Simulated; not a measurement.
# A point defect in ZnGeO3: what the electrons do

Supercell: a = 7.36 Å, b = 7.36 Å, c = 7.36 Å, α = 87.62°, β = 87.62°, γ = 87.62°.

Theory: DFT PBE, scalar-relativistic, plane waves, PAW.

Core electrons are frozen (PAW), so the maps are meaningful between the atoms, not at the nuclei.

## 1. The defect

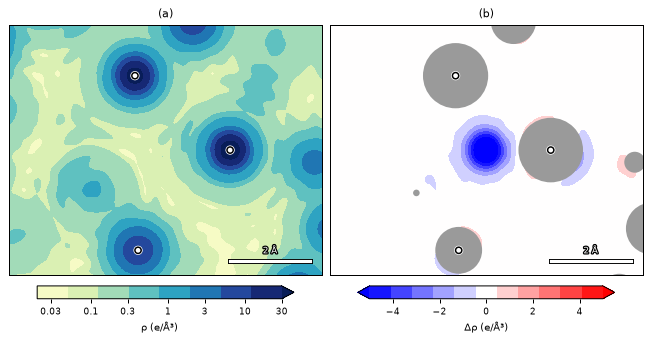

A point defect in ZnGeO3, in a 40-site supercell (relaxed): (a) valence pseudo-density and (b) its difference from the perfect crystal, on a plane through the defect site (centre) and two of its neighbours; periodic copies of the defect may show near the edges. Circles mark nuclei; grey discs cover the cores in (b).

Host space group R3c; k mesh 3×3×3, Gaussian smearing of 0.05 eV; spin-polarised. The host cell comes from a database of computed structures, not from a measurement. Periodic copies of the defect are only 7.4 Å apart, so its states may overlap. The defect started at one place with small seeded moments; other sites and spin states weren't tried.

Which defect is it: a zinc vacancy, interstitial H or an oxygen vacancy?

Answer. An oxygen vacancy: the site holds no atom, and the density that its bonds or shells gave is missing. Counted by group (filled d shells left out), the cell holds 6 valence electrons fewer than the perfect one, and no moment.

## 2. States near the Fermi level

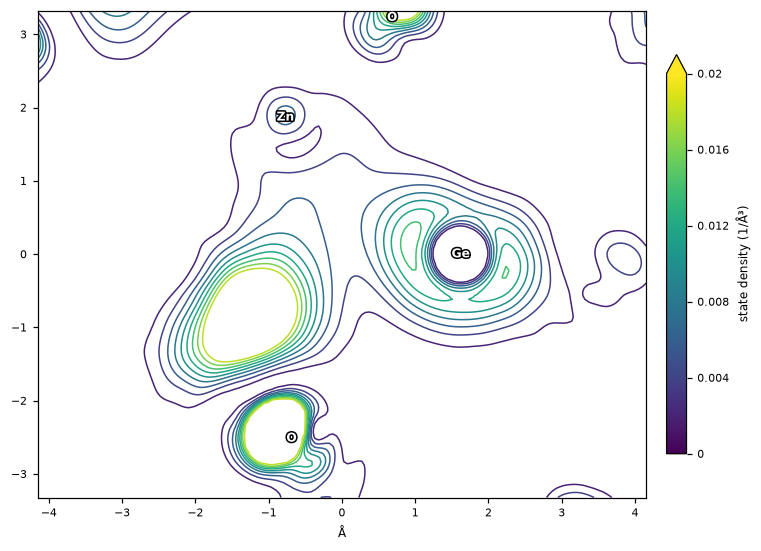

*An oxygen vacancy in ZnGeO3 (40-site supercell, relaxed). Density of the Kohn–Sham states between +0.68 and +1.55 eV from the Fermi level (set midway between the highest filled and lowest empty level), scaled to one electron: a map on a plane through the defect site (centre) and two of its neighbours; periodic copies of the defect may show near the edges.*

Is this a localised defect state, and where does it sit?

Answer. The summed density of these states is spread over much of the cell: under 10 % lies on the one atoms within 1.9 Å of the site, out of 39. Shares are sums over atomic cells sized by the Bader volumes. Projected on a minimal set of atomic orbitals, a measure other than the cells, its character is Ge 4s (35 %), O 2p (35 %) and O 2s (15 %). The window holds 2 spin-orbitals, empty. The perfect supercell's gap on this k mesh is 1.4 eV (semilocal functionals narrow gaps, and a coarse mesh can miss the band edges).

## 3. Changing the charge

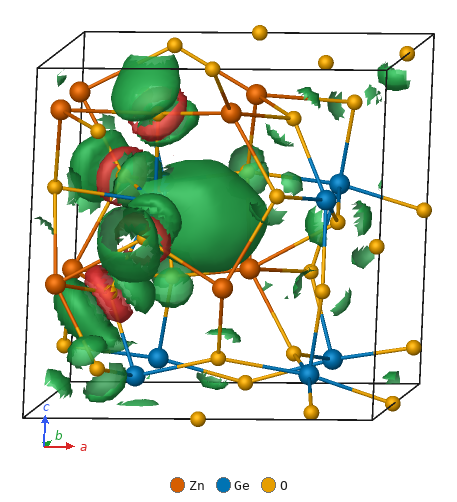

An oxygen vacancy in ZnGeO3 (40-site supercell, charge +1 at the neutral defect's positions). Change of density from the neutral defect, for each electron removed, positive where density is lost: green surfaces at +0.008 and red ones at −0.008 1/Å³, in the supercell (defect at the centre) seen at an oblique angle (the regions close to the nuclei are left out). Cores are masked to 0.8 Å (Zn), 0.8 Å (Ge) and 0.6 Å (O).

Host space group R3c; k mesh 3×3×3, Gaussian smearing of 0.05 eV; spin-polarised; the charge is compensated by a uniform background, with no correction for the cell's size. The host cell comes from a database of computed structures, not from a measurement. Periodic copies of the defect are only 7.4 Å apart, so its states may overlap. The defect started at one place with small seeded moments; other sites and spin states weren't tried.

Where does the charge come from or go?

Answer. The map is the change of the whole density, so it holds the host's screening as well as the carrier: about 25 % of it stands above the even share that like atoms far from the site hold, and about 15 % lies on the one atoms within 1.9 Å of the site, out of 39. The largest shares are on one Ge atom 1.6 Å from the site (15 %) and one O atom 2.9 Å from the site (under 10 %).
- Shares are sums over atomic cells sized by the Bader volumes.
- The moment goes from 0.0 to 0.9 μB.
- The moment changes by about one μB, so the electron removed is of one spin; this alone doesn't say whether it belongs to the defect or to a host band.

Run times: 4.9 min (neutral defect), 21 s (perfect supercell), 4.2 min (state densities) and 5.5 min (charged defect), on 4 threads of Arm Neoverse V1 (shared host).
